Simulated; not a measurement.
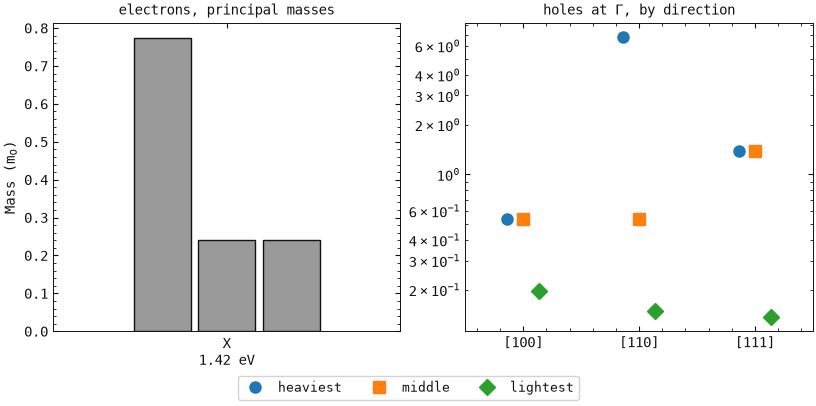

Effective masses at the band extrema of zincblende AlP, space group F-43m (No. 216), 2 atoms in the primitive cell, in a cell relaxed beforehand (cubic a = 5.434 Å), in units of the free-electron mass, from finite differences of the levels. Left, the three principal masses of each conduction valley, with its energy above the valence top; right, the masses of the bands that meet at the valence top.

Computed with an electronic-structure code: LDA, all-electron LAPW, no spin polarisation, no spin-orbit coupling, 8×8×8 k mesh.

What are the masses of the lowest valley?

It lies at X, 1.42 eV above the valence top, with one mass of 0.775 and two of 0.241. Its 3 equivalent valleys give a density-of-states mass N^(2/3) (m1 m2 m3)^(1/3) = 0.74, and averaged over them a conductivity mass 3/(1/m1 + 1/m2 + 1/m3) = 0.313.

How do the hole masses depend on direction?

Along [100] 0.537, 0.537 and 0.197; along [110] 6.79, 0.537 and 0.148; along [111] 1.39, 1.39 and 0.136.

LDA, GGA and most meta-GGA functionals understate gaps. Without spin-orbit coupling the bands that meet at the top aren't the heavy and light holes of experiment. An understated gap makes light masses too light.

A run of the calculation behind this (2 atoms in its input) took 5.7 s of wall time on one thread of Arm Neoverse V1, with a peak memory of 0.2 GiB. Launch command: `dft run input.yaml --threads 1 --pin off --max-ram 3072MiB --backend cpu --events-out ev --progress --plain --runs-dir out`. The host was shared with other jobs. The program was a development build.
